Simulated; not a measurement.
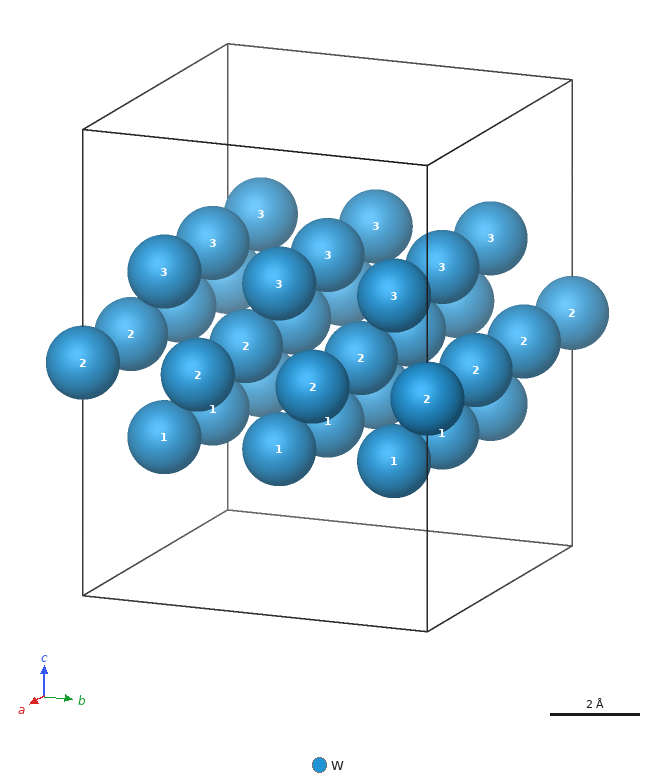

The structure as given in the input (spheres-only view of the 3 × 3 repeat of the cell, with the vacuum cut short, seen slightly off an axis; atoms are numbered from 1 in the order of the input). An atom can appear more than once, as a periodic image.

**W: single-point calculation**

W (slab, 3 atoms in the cell), computed with DFT LDA, scalar-relativistic, plane waves, PAW, PAW set soft_1, no spin polarisation.

The structure derives from an entry of the Crystallography Open Database. Figures and captions count atoms from 1; the log counts them from 0 in places.

### The input
```yaml
crystal:
  lattice:
    - [2.809305238, 0.0, 0.0]
    - [0.0, 2.809305238, 0.0]
    - [0.0, 0.0, 20.8572597453]
  atoms:
    - { symbol: W, position: [0.5, 0.5, 0.1917797471] }
    - { symbol: W, position: [0.0, 0.0, 0.284244787] }
    - { symbol: W, position: [0.5, 0.5, 0.3767158218] }
basis:
  ecutwfc: 420
kpoints:
  mp_grid: { grid: [9, 9, 1] }
hamiltonian:
  xc: lda
  pseudopotentials: { kind: paw, paw: { folder: soft_1 } }
scf:
  occupations: { method: gaussian, width: 0.1 }
output:
  forces: true
  eigenvalues: true
efield:
  axis: 3
  dipole_correction: true
  ramp_width: 0.04
```

Run on 1 thread of Intel Xeon (Sapphire Rapids), 32 GiB of memory available, shared host.

Run as:
```bash
dft run input.yaml --threads 1 --pin off --max-ram 3072MiB --backend cpu --events-out ev --progress --plain --runs-dir out
```

### Log
```
Warning: [file] the record states the generating functional pbe (its physics header spells it `PBE`), which answers neither for hamiltonian.xc's functional nor for the lda family's — results may be inconsistent (PPs are generated against a specific XC)
Engine: dft, x86_64-unknown-linux-gnu
Pseudopotentials: kind: paw
Pseudopotential: W, paw, valence charge 14, recommended cutoff 420 eV (normal), [file]
Functional definition: SPW92
  exchange = slater_x
  correlation = pw_c
Crystal: 3 atoms, lattice volume = 164.610 Å³
Basis set: ecut = 420 eV, 3249 PW (Γ)
Bands: 26, of which v1, the nominal top of the filled ones, is band 21 counted from 1 (20 counted from 0)
Symmetry: 8 space group operations
Space group: P4mm (ITA 99), of the structure as read, at distance tolerance 5.5e-5 Å
k-points: 15 of 81
Non-local potential: W, projectors of the file, l = 0: 3, l = 1: 2, l = 2: 2, l = 3: 1
PAW form: soft (Blöchl's): semilocal exchange-correlation on the pseudo side does not see the compensation charge
PAW frozen core: W, regenerated for the run's functional, and the local potential with it (the file was generated under x = pbe(κ = 0.804, μ = 0.2195149727645171), c = pbe(β = 0.06672455060314922))
PAW one-centre angular grid: W, 590 points (default); XC on 64 Gauss nodes
Initial density: superposition of atomic densities (neutral atoms: chi_scale 0, normalization atom)
Initial wavefunctions: pseudopotential atomic-orbital guess
Functional: x = slater, c = lda
SCF iter   1: F=—  HF=-30389.595922 eV  |F-HF|=—  |Δ(HF+E_count)|=         —  Δρ=4.31e-2  dr2=2.21e1  ethr=3.10e-3  p=0.000 e·Å  D=1.34e-7 V/Å  ΔV_dip=-0.00 eV  dr2_dipole=1.13e-6  V_vac-E_F(+/−)=7.51/7.51 eV  ⟨swp⟩=8.1  Hψ=2116  notcnv=0
efield: sawtooth ramp at fractional position 0.7642 (placed from the atoms, in the widest stretch of the axis that holds none; the zero of the levels goes with the place), width 0.0400; the density the first Hamiltonian is built on has a dipole p = 0.000 e·Å; the dipole correction subtracts the counter field D = 1.34e-7 V/Å, which shifts the + side's vacuum level by -0.00 eV against the − side's; the planar-averaged density in the ramp window peaks in size at 7.2e-7 e/Å³
preconditioner: auto → LDOS  [metal: Δε(μ)=0.070 eV  Ē_g=4.764 eV  σ=0.100 eV  W_gap=0.35  n_scr=14 (ndim 8)  ℏωp=12.3 eV  f_vac=0.605  D(μ)=4.95/eV (n_scr^D=34)  β→1.0]
SCF iter   2: F=—  HF=-30387.621825 eV  |F-HF|=—  |Δ(HF+E_count)|=    1.97e0  Δρ=3.16e-2  dr2=5.90e0  ethr=3.10e-3  p=-0.001 e·Å  D=-5.70e-4 V/Å  ΔV_dip=0.01 eV  dr2_dipole=1.55e-4  V_vac-E_F(+/−)=4.32/4.31 eV  ⟨swp⟩=4.0  Hψ=1070  notcnv=0  defer=6
SCF iter   3: F=—  HF=-30386.998518 eV  |F-HF|=—  |Δ(HF+E_count)|=   6.23e-1  Δρ=9.05e-3  dr2=9.19e-1  ethr=3.10e-3  p=-0.000 e·Å  D=-3.61e-4 V/Å  ΔV_dip=0.01 eV  dr2_dipole=6.67e-5  V_vac-E_F(+/−)=5.44/5.43 eV  ⟨swp⟩=3.2  Hψ=915  notcnv=0  defer=6
SCF iter   4: F=—  HF=-30386.932727 eV  |F-HF|=—  |Δ(HF+E_count)|=   6.58e-2  Δρ=1.95e-3  dr2=2.26e-2  ethr=2.19e-3  p=-0.000 e·Å  D=-5.31e-5 V/Å  ΔV_dip=0.00 eV  dr2_dipole=1.46e-6  V_vac-E_F(+/−)=5.07/5.07 eV  ⟨swp⟩=2.1  Hψ=509  notcnv=0  defer=4
SCF iter   5: F=—  HF=-30386.928799 eV  |F-HF|=—  |Δ(HF+E_count)|=   3.93e-3  Δρ=7.86e-4  dr2=1.33e-3  ethr=5.39e-5  p=-0.000 e·Å  D=-8.67e-5 V/Å  ΔV_dip=0.00 eV  dr2_dipole=2.48e-6  V_vac-E_F(+/−)=4.98/4.98 eV  ⟨swp⟩=2.2  Hψ=570  notcnv=0  defer=5
SCF iter   6: F=—  HF=-30386.928939 eV  |F-HF|=—  |Δ(HF+E_count)|=   1.40e-4  Δρ=2.81e-4  dr2=1.58e-4  ethr=3.16e-6  p=0.000 e·Å  D=4.08e-5 V/Å  ΔV_dip=-0.00 eV  dr2_dipole=8.98e-6  V_vac-E_F(+/−)=4.97/4.97 eV  ⟨swp⟩=2.2  Hψ=542  notcnv=0  defer=4
SCF iter   7: F=—  HF=-30386.928958 eV  |F-HF|=—  |Δ(HF+E_count)|=   1.86e-5  Δρ=9.15e-5  dr2=3.53e-5  ethr=3.75e-7  p=-0.000 e·Å  D=-7.22e-5 V/Å  ΔV_dip=0.00 eV  dr2_dipole=6.43e-6  V_vac-E_F(+/−)=4.96/4.96 eV  ⟨swp⟩=2.5  Hψ=667  notcnv=0  defer=4
SCF iter   8: F=—  HF=-30386.928958 eV  |F-HF|=—  |Δ(HF+E_count)|=   3.00e-7  Δρ=2.88e-5  dr2=1.55e-6  ethr=8.39e-8  p=-0.000 e·Å  D=-9.72e-6 V/Å  ΔV_dip=0.00 eV  dr2_dipole=3.22e-8  V_vac-E_F(+/−)=4.96/4.96 eV  ⟨swp⟩=2.2  Hψ=557  notcnv=0  defer=4
SCF iter   9: F=—  HF=-30386.928961 eV  |F-HF|=—  |Δ(HF+E_count)|=   2.84e-6  Δρ=8.28e-6  dr2=1.57e-7  ethr=3.70e-9  p=-0.000 e·Å  D=-1.39e-5 V/Å  ΔV_dip=0.00 eV  dr2_dipole=3.51e-10  V_vac-E_F(+/−)=4.96/4.96 eV  ⟨swp⟩=2.3  Hψ=591  notcnv=0  defer=4
SCF iter  10: F=-30386.928961 eV  HF=-30386.928961 eV  |F-HF|=6.15e-8  |Δ(HF+E_count)|=   2.57e-7  Δρ=2.49e-6  dr2=5.89e-9  ethr=2.38e-10  p=-0.000 e·Å  D=-1.32e-5 V/Å  ΔV_dip=0.00 eV  dr2_dipole=7.65e-12  V_vac-E_F(+/−)=4.96/4.96 eV  ⟨swp⟩=8.9  Hψ=1861  notcnv=0
SCF 1 converged in 10 iterations: F = -30386.928961 eV  dr2 = 5.89e-9
  greatest PAW one-centre occupation: 0.999 electrons in one spin orbital (limit 2), on the W atom at site 1 (counted from 0), in its partial waves of l = 0
```

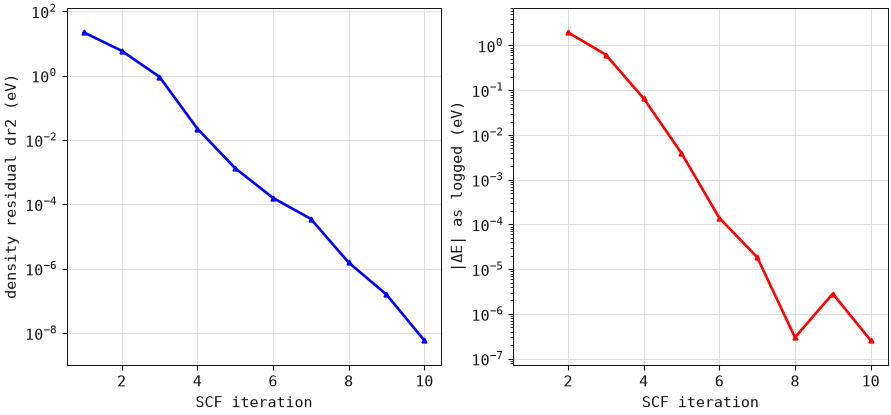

Convergence of the self-consistent field: density residual dr2 and size of the energy change against the SCF iteration. The residual falls at every step.

```
SCF converged after 10 iterations
Free energy (F): -30386.928961 eV
Harris-Foulkes:  -30386.928961 eV  (|F-HF|=6.15e-8)
Internal energy: -30386.883194 eV  (E = F + TS)
E sigma→0 (E₀):  -30386.906078 eV
Entropy (-TS):   -0.045767 eV (-15.256 meV/atom)
Fermi energy:    2.856383 eV
Dipole field:    D = -0.000017 V/Å  (p = -0.000016 e·Å, saw-weighted, corrected)
Work function:   Φ+ = 4.9614 eV   Φ− = 4.9610 eV
Levels:          The Fermi level and band energies are counted from a zero that moves with the ramp; work functions are not
--- Per-component energies (eV) ---
  E_band       = -1046.022983
  E_kinetic    = 1264.337254
  E_local      = -39090.002646  (includes V_loc(G=0)·N_el)
  E_nonlocal   = -56.599012
  E_hartree    = 19014.023352
  E_xc         = -793.062144
  E_vxc        = -688.629966  (∫ρ·V_xc dr)
  E_paw        = -24973.956218  (= ΣΔE_a)
  E_vpaw       = -503.165790  (= ΣTr[D̂ρ^β])
  E_aug_tail   = 0.000446  (compensation charges beyond the density's cutoff)
  E_efield     = 0.000000  (sawtooth field / dipole correction)
  E_vefield    = -0.000000  (∫n·V_field dr)
  E_ewald      = 14247.526025
  E_core_change = 0.849748  (= ΣΔE_core)
  E_smearing   = -0.045767  (= −TS)
  E_closure    = -0.000000  (closes the sum)
  Σ components = -30386.928961   (vs F -30386.928961, Δ=0.00e0)
--- Forces (eV/Å), atoms counted from 1 ---
  atom   1  W     -0.00000000     0.00000000    -0.04633724
  atom   2  W     -0.00000000     0.00000000     0.00068535
  atom   3  W      0.00000000     0.00000000     0.04566108
  max |Σ_I F_I| component: 9.18e-6 eV/Å
--- Band table (eV; the first three rows and the last of 15) ---
  k-point 0: bands = ["-70.7962", "-70.7724", "-70.5439", "-35.4808", "-35.1068", "-34.7255", "-34.7255", "-34.5729", "-34.5729", "-34.4899", "-34.3036", "-34.3036", "-5.3473", "-2.9792", "-2.5684", "-1.6034", "-0.0723", "1.6561", "2.0134", "2.3917", "2.7553", "2.7553", "4.7872", "4.7872", "4.7977", "5.1231"]
  k-point 1: bands = ["-70.7886", "-70.7673", "-70.5413", "-35.4566", "-35.1422", "-34.7778", "-34.7168", "-34.7067", "-34.5654", "-34.4388", "-34.3815", "-34.3078", "-4.9947", "-2.6909", "-2.2684", "-1.3244", "0.1186", "1.7623", "1.8418", "2.2672", "2.8148", "2.9457", "4.2457", "4.2954", "4.3626", "5.6174"]
  k-point 2: bands = ["-70.7692", "-70.7545", "-70.5348", "-35.4076", "-35.2610", "-34.9385", "-34.9131", "-34.6552", "-34.5464", "-34.5374", "-34.4355", "-34.3223", "-4.0816", "-2.1893", "-1.6951", "-0.4638", "0.8386", "1.5659", "1.6106", "2.5491", "2.8529", "2.8924", "3.5611", "3.6180", "4.2911", "5.2870"]
  k-point 14: bands = ["-70.6893", "-70.6890", "-70.4822", "-35.4474", "-35.4467", "-35.2041", "-35.1776", "-34.9879", "-34.9459", "-34.8027", "-34.7777", "-34.7147", "-2.1964", "-1.9255", "-1.1478", "-1.1302", "-0.5796", "1.1976", "1.3080", "3.9515", "5.0240", "5.0814", "6.1087", "6.5020", "6.6313", "7.0544"]
```

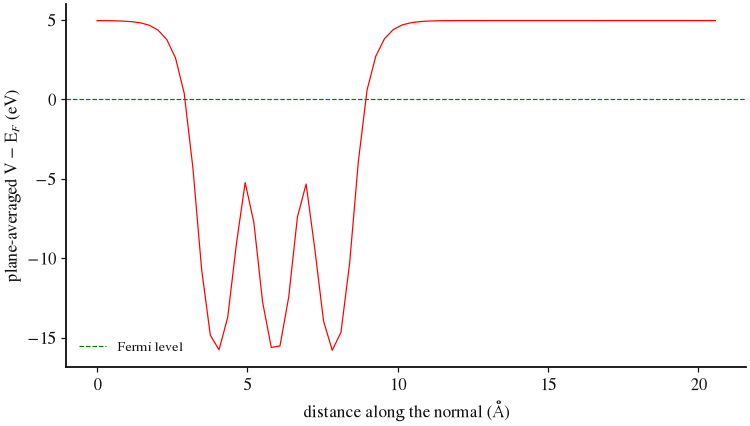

Plane average of the electrostatic potential energy of an electron across the cell, from the Fermi level. The vacuum level lies 4.96 eV above the Fermi level.

### Key numbers

- outcome: converged
- electrons treated: 42
- free energy: −30386.9290 eV
- work function, top face: 4.96 eV
- work function, bottom face: 4.96 eV
- Fermi energy: 2.856 eV
- gap on the k-point mesh: none (metallic)
- work function (upper face): 4.96 eV
- largest force (length of the vector): 0.046 eV/Å
- wall time: 5 s
- peak memory: 0.38 GiB

### Notes

The program warns: the PAW datasets were made with another functional. Spin–orbit coupling is left out, which matters for W.
